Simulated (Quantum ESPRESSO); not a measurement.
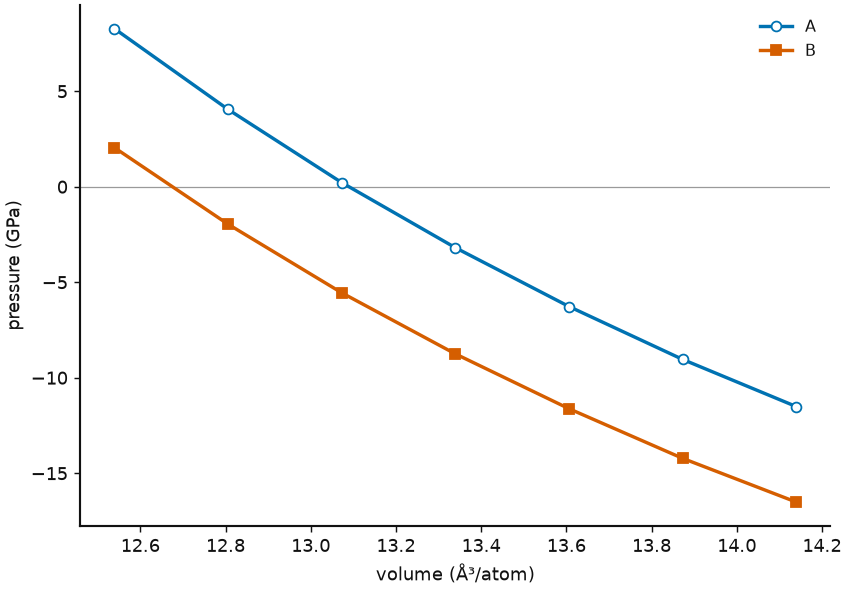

The picture above shows the pressure against volume, with one curve for each functional, for TiNi (space group Pm-3m). The labels are replaced by letters. In alphabetical order the cases are: LDA; PBEsol.

How it was computed, with Quantum ESPRESSO 7.5: plane-wave DFT, collinear spins; energies at scaled volumes of the given cell, shape and fractions fixed, counted from the fit's minimum, third-order Birch-Murnaghan fit. All runs: collinear spin.

```csv
setting,value
k mesh,9×9×9
occupations,Fermi–Dirac
smearing width,0.05 eV
wave cutoff,612.3 eV
density cutoff,4898 eV
```

### Which letter stands for which functional?

A: PBEsol; B: LDA.

Time and hardware: 16 timed runs behind this (inputs of 2 atoms) needed 18 s to 2.8 min of wall time each (median 24 s), on 2 MPI ranks of Arm Neoverse V2. The hosts were shared with other jobs, which can slow a run.
